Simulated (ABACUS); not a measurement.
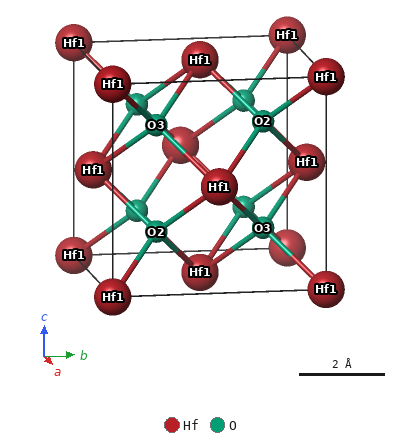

Fig. 1: The input geometry (ball-and-stick view of the cell 4 times as large as that of the calculation, set on its symmetry axes, seen slightly off an axis; atoms are numbered from 1 in the order of the input). Near neighbours in the crystal (not all of them lie inside the picture): Hf has 8 O at 2.21 Å; O has 4 Hf at 2.21 Å.

## Band-structure run, with input and output: HfO$_{2}$

The run: band-structure run of HfO$_{2}$ (Fm-3m, 3 atoms in the cell). Method and program: Kohn-Sham DFT of a periodic cell, PBE, PseudoDojo NC SR 0.4.1 PBE standard, no spin polarisation (ABACUS 3.10.1).

The structure derives from an entry of the Crystallography Open Database. It belongs to a series of runs on one base structure; here: bands on the converged density.

### Log
```
ABACUS v3.10.1

               Atomic-orbital Based Ab-initio Computation at UStc

 ------------------------------------------------------------------------------------

 READING GENERAL INFORMATION
                           global_out_dir = OUT.HfO2/
                           global_in_card = INPUT
                               pseudo_dir = ./
                              orbital_dir = ./
                                    DSIZE = 4
                                    GSIZE = 1

 READING UNITCELL INFORMATION
                                    ntype = 2
                  lattice constant (Bohr) = 1.88973
              lattice constant (Angstrom) = 1

 READING ATOM TYPE 1
                               atom label = Hf
                      L=0, number of zeta = 4
                      L=1, number of zeta = 3
                      L=2, number of zeta = 3
                      L=3, number of zeta = 1
             number of atom for this type = 1

 READING ATOM TYPE 2
                               atom label = O
                      L=0, number of zeta = 3
                      L=1, number of zeta = 3
                      L=2, number of zeta = 2
                      L=3, number of zeta = 1
             number of atom for this type = 2

                        TOTAL ATOM NUMBER = 3
DIRECT COORDINATES
    atom                   x                   y                   z     mag                  vx                  vy                  vz
taud_Hf1            0.0000000000        0.0000000000        0.0000000000  0.0000        0.0000000000        0.0000000000        0.0000000000
taud_O1            0.7500000000        0.7500000000        0.7500000000  0.0000        0.0000000000        0.0000000000        0.0000000000
taud_O2            0.2500000000        0.2500000000        0.2500000000  0.0000        0.0000000000        0.0000000000        0.0000000000

                          Volume (Bohr^3) = 225.774
                             Volume (A^3) = 33.4562

 Lattice vectors: (Cartesian coordinate: in unit of a_0)
                   +0             +2.5575             +2.5575
              +2.5575                  +0             +2.5575
              +2.5575             +2.5575                  +0
 Reciprocal vectors: (Cartesian coordinate: in unit of 2 pi/a_0)
            -0.195503           +0.195503           +0.195503
            +0.195503           -0.195503           +0.195503
            +0.195503           +0.195503           -0.195503
 The esolver type has been set to : ksdft_lcao

                PAO radial cut off (Bohr) = 10

 Read in pseudopotential file is Hf.upf
                     pseudopotential type = NC
          exchange-correlation functional = PBE
                 nonlocal core correction = 1
                        valence electrons = 12
                                     lmax = 3
                           number of zeta = 4
                     number of projectors = 8
                           L of projector = 0
                           L of projector = 0
                           L of projector = 1
                           L of projector = 1
                           L of projector = 2
                           L of projector = 2
                           L of projector = 3
                           L of projector = 3
                PAO radial cut off (Bohr) = 10

 Read in pseudopotential file is O.upf
                     pseudopotential type = NC
          exchange-correlation functional = PBE
                 nonlocal core correction = 1
                        valence electrons = 6
                                     lmax = 2
                           number of zeta = 2
                     number of projectors = 5
                           L of projector = 0
                           L of projector = 0
                           L of projector = 1
                           L of projector = 1
                           L of projector = 2
     initial pseudo atomic orbital number = 18

 SETUP THE ELECTRONS NUMBER
            electron number of element Hf = 12
      total electron number of element Hf = 12
             electron number of element O = 6
       total electron number of element O = 12
            AUTOSET number of electrons:  = 24
                           occupied bands = 12
                                   NLOCAL = 93
                                   NBANDS = 22
                                   NBANDS = 22
                                   NLOCAL = 93

%%%%%%%%%%%%%%%%%%%%%%%%%%%%%%%%%%%%%%%%%%%%%%%%%%%%%%%%%%%%%%%%%%%%%%%%%%%%%%%%%%%%%%%%%%%%%%%%%%%%%%%%%%
 Warning: the number of valence electrons in pseudopotential > 4 for Hf: [Xe] 4f14 5d2 6s2
 Pseudopotentials with additional electrons can yield (more) accurate outcomes, but may be less efficient.
 If you're confident that your chosen pseudopotential is appropriate, you can safely ignore this warning.
%%%%%%%%%%%%%%%%%%%%%%%%%%%%%%%%%%%%%%%%%%%%%%%%%%%%%%%%%%%%%%%%%%%%%%%%%%%%%%%%%%%%%%%%%%%%%%%%%%%%%%%%%%

 SETUP THE PLANE WAVE BASIS
 energy cutoff for charge/potential (unit:Ry) = 400
            fft grid for charge/potential = [ 45, 45, 45 ]
                        fft grid division = [ 3, 3, 3 ]
        big fft grid for charge/potential = [ 15, 15, 15 ]
                                     nbxx = 900
                                     nrxx = 24300

 SETUP PLANE WAVES FOR CHARGE/POTENTIAL
                    number of plane waves = 30467
                         number of sticks = 1285

 PARALLEL PW FOR CHARGE/POTENTIAL
     PROC   COLUMNS(POT)             PW
        1            321           7617
        2            321           7616
        3            321           7616
        4            322           7618
 --------------- sum -------------------
        4           1285          30467
                            number of |g| = 315
                                  max |g| = 36.0812
                                  min |g| = 0.114665

----------- Double Check Mixing Parameters Begin ------------
mixing_type: broyden
mixing_beta: 0.7
mixing_gg0: 1
mixing_gg0_min: 0.1
mixing_ndim: 8
----------- Double Check Mixing Parameters End ------------

 SETUP K-POINTS
                                    nspin = 1
                                   nkstot = 102
K-POINTS DIRECT COORDINATES
 KPOINTS    DIRECT_X    DIRECT_Y    DIRECT_Z  WEIGHT
       1  0.00000000  0.00000000  0.00000000  1.0000
       2  0.05000000  0.00000000  0.05000000  1.0000
       3  0.10000000  0.00000000  0.10000000  1.0000
       4  0.15000000  0.00000000  0.15000000  1.0000
       5  0.20000000  0.00000000  0.20000000  1.0000
       6  0.25000000  0.00000000  0.25000000  1.0000
       7  0.30000000  0.00000000  0.30000000  1.0000
       8  0.35000000  0.00000000  0.35000000  1.0000
       9  0.40000000  0.00000000  0.40000000  1.0000
      10  0.45000000  0.00000000  0.45000000  1.0000
      11  0.50000000  0.00000000  0.50000000  1.0000
      12  0.50000000  0.02500000  0.52500000  1.0000
      13  0.50000000  0.05000000  0.55000000  1.0000
      14  0.50000000  0.07500000  0.57500000  1.0000
      15  0.50000000  0.10000000  0.60000000  1.0000
      16  0.50000000  0.12500000  0.62500000  1.0000
      17  0.50000000  0.15000000  0.65000000  1.0000
      18  0.50000000  0.17500000  0.67500000  1.0000
      19  0.50000000  0.20000000  0.70000000  1.0000
      20  0.50000000  0.22500000  0.72500000  1.0000
      21  0.50000000  0.25000000  0.75000000  1.0000
      22  0.48750000  0.26250000  0.75000000  1.0000
      23  0.47500000  0.27500000  0.75000000  1.0000
      24  0.46250000  0.28750000  0.75000000  1.0000
      25  0.45000000  0.30000000  0.75000000  1.0000
      26  0.43750000  0.31250000  0.75000000  1.0000
      27  0.42500000  0.32500000  0.75000000  1.0000
      28  0.41250000  0.33750000  0.75000000  1.0000
      29  0.40000000  0.35000000  0.75000000  1.0000
      30  0.38750000  0.36250000  0.75000000  1.0000
[... 72 further k points ...]

           k-point number in this process = 102
       minimum distributed K point number = 102

[... K-POINTS CARTESIAN COORDINATES: 102 rows ...]

[... K-POINTS DIRECT COORDINATES: 102 rows ...]

 SETUP PLANE WAVES FOR WAVE FUNCTIONS
     energy cutoff for wavefunc (unit:Ry) = 100
              fft grid for wave functions = [ 45, 45, 45 ]
                    number of plane waves = 4693
                         number of sticks = 367

 PARALLEL PW FOR WAVE FUNCTIONS
     PROC   COLUMNS(POT)             PW
        1             92           1174
        2             91           1172
        3             92           1174
        4             92           1173
 --------------- sum -------------------
        4            367           4693

 SET NONLOCAL PSEUDOPOTENTIAL PROJECTORS
 SET NONLOCAL PSEUDOPOTENTIAL PROJECTORS
 max number of nonlocal projetors among all species is 8

 -------------------------------------------
 NONSELF-CONSISTENT
 -------------------------------------------

 SETUP SEARCHING RADIUS FOR PROGRAM TO SEARCH ADJACENT ATOMS
                  longest orb rcut (Bohr) = 8
   longest nonlocal projector rcut (Bohr) = 2.46
                     search radius (Bohr) = 20.9
              searching radius is (Bohr)) = 20.9
         searching radius unit is (Bohr)) = 1.89
                         PeriodicBoundary = 1
                        Radius(unit:lat0) = 11.1
                                   glayer = [ 5, 5, 5 ]
                             glayer_minus = [ 4, 4, 4 ]

Find the coordinate range of the input atom(unit:lat0).
                                  min_tau = [ -20.5, -20.5, -20.5 ]
                                  max_tau = [ 24.3, 24.3, 24.3 ]
                                BoxNumber = [ 9, 9, 9 ]

 SETUP EXTENDED REAL SPACE GRID FOR GRID INTEGRATION
                          real space grid = [ 45, 45, 45 ]
                 big cell numbers in grid = [ 15, 15, 15 ]
             meshcell numbers in big cell = [ 3, 3, 3 ]
                        extended fft grid = [ 22, 22, 22 ]
                dimension of extened grid = [ 60, 60, 60 ]
                            UnitCellTotal = 125
              Atom number in sub-FFT-grid = 3
    Local orbitals number in sub-FFT-grid = 93
                                ParaV.nnr = 172879
                                 init_chg = file
 try to read charge from file
 Read in the charge density: OUT.HfO2//HfO2-CHARGE-DENSITY.restart

 LCAO ALGORITHM --------------- ION=   1  ELEC=   1--------------------------------
[... levels at 102 k points of this process ...]

 Density error is 0.00000000000
----------------------------------------------------------
     Energy           Rydberg                 eV
----------------------------------------------------------
 E_KohnSham     -179.3603479345      -2440.3227271711
 E_KS(sigma->0) -179.3603479345      -2440.3227271711
 E_Harris       -179.3603479345      -2440.3227271711
 E_band         -8.5608530390        -116.4763810708
 E_one_elec     -27.6008176937       -375.5283900930
 E_Hartree      28.0926313108        382.2198576407
 E_xc           -45.3854353187       -617.5005265453
 E_Ewald        -134.4667262329      -1829.5136681736
 E_entropy(-TS) -0.0000000000        -0.0000000000
 E_descf        0.0000000000         0.0000000000
 E_exx          0.0000000000         0.0000000000
 E_Fermi        1.0232234985         13.9216699072
----------------------------------------------------------

 charge density convergence is achieved
 final etot is -2440.3227272 eV
 EFERMI = 13.921669907 eV

 STATE ENERGY(eV) AND OCCUPATIONS    NSPIN == 1
 1/102 kpoint (Cartesian) = 0.0000 0.0000 0.0000 (967 pws)
       1       -49.3582      0.0196078
       2       -17.8156      0.0196078
       3       -17.8156      0.0196078
       4       -17.8156      0.0196078
       5       -6.56273      0.0196078
       6       -3.62702      0.0196078
       7        6.75631      0.0196078
       8        6.75631      0.0196078
       9        6.75631      0.0196078
      10        11.3495      0.0196078
      11        11.3495      0.0196078
      12        11.3495      0.0196078
      13        15.7903    1.15259e-18
      14        15.7903    1.15259e-18
      15        17.6333    1.13229e-34
      16        22.0384    6.18070e-73
      17        22.0384    6.18070e-73
      18        22.0384    6.18070e-73
      19        25.9236        0.00000
      20        25.9236        0.00000
      21        25.9236        0.00000
      22        32.4999        0.00000

 2/102 kpoint (Cartesian) = 0.0000 0.019550 0.0000 (960 pws)
       1       -49.3578      0.0196078
       2       -17.8264      0.0196078
       3       -17.8183      0.0196078
       4       -17.8183      0.0196078
       5       -6.51936      0.0196078
       6       -3.66551      0.0196078
       7        6.78249      0.0196078
       8        6.78249      0.0196078
       9        6.85930      0.0196078
      10        11.1070      0.0196078
      11        11.3542      0.0196078
      12        11.3542      0.0196078
      13        15.8214    6.18814e-19
      14        15.8854    1.71954e-19
      15        17.7831    5.66033e-36
      16        21.9245    6.03747e-72
      17        21.9245    6.03747e-72
      18        21.9874    1.71530e-72
      19        25.7704        0.00000
      20        26.0462        0.00000
      21        26.0462        0.00000
      22        32.8386        0.00000

 3/102 kpoint (Cartesian) = 0.0000 0.039101 0.0000 (957 pws)
       1       -49.3567      0.0196078
       2       -17.8574      0.0196078
       3       -17.8262      0.0196078
       4       -17.8262      0.0196078
       5       -6.39238      0.0196078
       6       -3.77430      0.0196078
       7        6.86089      0.0196078
       8        6.86089      0.0196078
       9        7.15982      0.0196078
      10        10.4899      0.0196078
      11        11.3637      0.0196078
      12        11.3637      0.0196078
      13        15.9131    9.88873e-20
      14        16.0849    3.18620e-21
      15        18.1924    1.57377e-39
      16        21.6298    2.19108e-69
      17        21.6298    2.19108e-69
      18        21.8326    3.78993e-71
      19        25.4361        0.00000
      20        26.3701        0.00000
      21        26.3701        0.00000
      22        33.7047        0.00000

 4/102 kpoint (Cartesian) = 0.0000 0.058651 0.0000 (963 pws)
       1       -49.3550      0.0196078
       2       -17.9048      0.0196078
       3       -17.8384      0.0196078
       4       -17.8384      0.0196078
       5       -6.19113      0.0196078
       6       -3.93532      0.0196078
       7        6.99082      0.0196078
       8        6.99082      0.0196078
       9        7.63448      0.0196078
      10        9.68586      0.0196078
      11        11.3646      0.0196078
      12        11.3646      0.0196078
      13        16.0604    5.19304e-21
      14        16.2691    7.99950e-23
      15        18.7549    2.04965e-44
      16        21.2476    4.57603e-66
      17        21.2476    4.57603e-66
      18        21.5697    7.28374e-69
      19        25.1452        0.00000
      20        26.8097        0.00000
      21        26.8097        0.00000
      22        34.5019        0.00000

 5/102 kpoint (Cartesian) = 0.0000 0.078201 0.0000 (961 pws)
       1       -49.3528      0.0196078
       2       -17.9632      0.0196078
       3       -17.8538      0.0196078
       4       -17.8538      0.0196078
       5       -5.93048      0.0196078
       6       -4.12545      0.0196078
       7        7.17054      0.0196078
       8        7.17054      0.0196078
       9        8.25077      0.0196078
      10        8.82598      0.0196078
      11        11.3379      0.0196078
      12        11.3379      0.0196078
      13        16.2547    1.06681e-22
      14        16.3719    1.02358e-23
      15        19.3776    7.99593e-50
      16        20.8580    1.10688e-62
      17        20.8580    1.10688e-62
      18        21.1967    1.26571e-65
      19        25.0478        0.00000
      20        27.2926        0.00000
      21        27.2926        0.00000
      22        33.5029        0.00000

 6/102 kpoint (Cartesian) = 0.0000 0.097752 0.0000 (962 pws)
       1       -49.3504      0.0196078
       2       -18.0263      0.0196078
       3       -17.8707      0.0196078
       4       -17.8707      0.0196078
       5       -5.63034      0.0196078
       6       -4.32266      0.0196078
       7        7.39616      0.0196078
       8        7.39616      0.0196078
       9        7.98805      0.0196078
      10        8.97108      0.0196078
      11        11.2640      0.0196078
      12        11.2640      0.0196078
      13        16.3575    1.36418e-23
      14        16.4828    1.11458e-24
      15        20.0501    1.15169e-55
      16        20.5148    1.05998e-59
      17        20.5148    1.05998e-59
      18        20.7200    1.74838e-61
      19        25.1722        0.00000
      20        27.7663        0.00000
      21        27.7663        0.00000
      22        32.4617        0.00000

[... levels at 96 further k points ...]

 --------------------------------------------
 !FINAL_ETOT_IS -2440.322727171099 eV
 --------------------------------------------

 Output bands in file: OUT.HfO2/BANDS_1.dat
```

The run was set up as follows.

### Input
```
INPUT_PARAMETERS
suffix              HfO2
calculation         nscf
basis_type          lcao
pseudo_dir          ./
orbital_dir         ./
symmetry            -1
dft_functional      pbe
ecutwfc             100.0
pseudo_rcut         10
nspin               1
nbands              22
ks_solver           scalapack_gvx
smearing_method     fd
smearing_sigma      0.00367493
scf_thr             1e-07
scf_nmax            100
mixing_type         broyden
mixing_beta         0.7
init_chg            file
out_band            1
```

### File STRU
```
ATOMIC_SPECIES
Hf 178.4900 Hf.upf
O 15.9990 O.upf

NUMERICAL_ORBITAL
Hf_confined-atom_8au_4s3p3d1f.orb
O_confined-atom_6au_3s3p2d1f.orb

LATTICE_CONSTANT
1.8897261246

LATTICE_VECTORS
0.0000000000 2.5575000000 2.5575000000
2.5575000000 0.0000000000 2.5575000000
2.5575000000 2.5575000000 0.0000000000

ATOMIC_POSITIONS
Direct

Hf
0.0
1
0.0000000000 0.0000000000 0.0000000000 1 1 1

O
0.0
2
0.7500000000 0.7500000000 0.7500000000 1 1 1
0.2500000000 0.2500000000 0.2500000000 1 1 1
```

### File KPT
```
K_POINTS
12
Line
0.00000000 0.00000000 0.00000000 10 // G
0.50000000 0.00000000 0.50000000 10 // X
0.50000000 0.25000000 0.75000000 10 // W
0.37500000 0.37500000 0.75000000 10 // K
0.00000000 0.00000000 0.00000000 10 // G
0.50000000 0.50000000 0.50000000 10 // L
0.62500000 0.25000000 0.62500000 10 // U
0.50000000 0.25000000 0.75000000 10 // W
0.50000000 0.50000000 0.50000000 10 // L
0.37500000 0.37500000 0.75000000 1 // K
0.62500000 0.25000000 0.62500000 10 // U
0.50000000 0.00000000 0.50000000 1 // X
```

Launched with:
```bash
OMP_NUM_THREADS=1 mpirun -np 4 abacus > log
```

### Results in brief

| quantity | value |
| --- | --- |
| outcome | converged |
| space group (tolerance 0.01 Å) | Fm-3m (225) |
| electrons treated | 24 |
| Fermi energy of the self-consistent step | 13.514 eV |
| gap on the band path | 3.75 eV |
| hardware | 4 threads of Intel Xeon (Granite Rapids), 16 GiB of memory available, shared host |
| wall time | 2.6 s (CPU time 9.6 s) |
| peak memory | 0.52 GiB |

### Notes

Points of doubt noted for this run: home made orbitals. Spin–orbit coupling is left out, which matters for Hf.
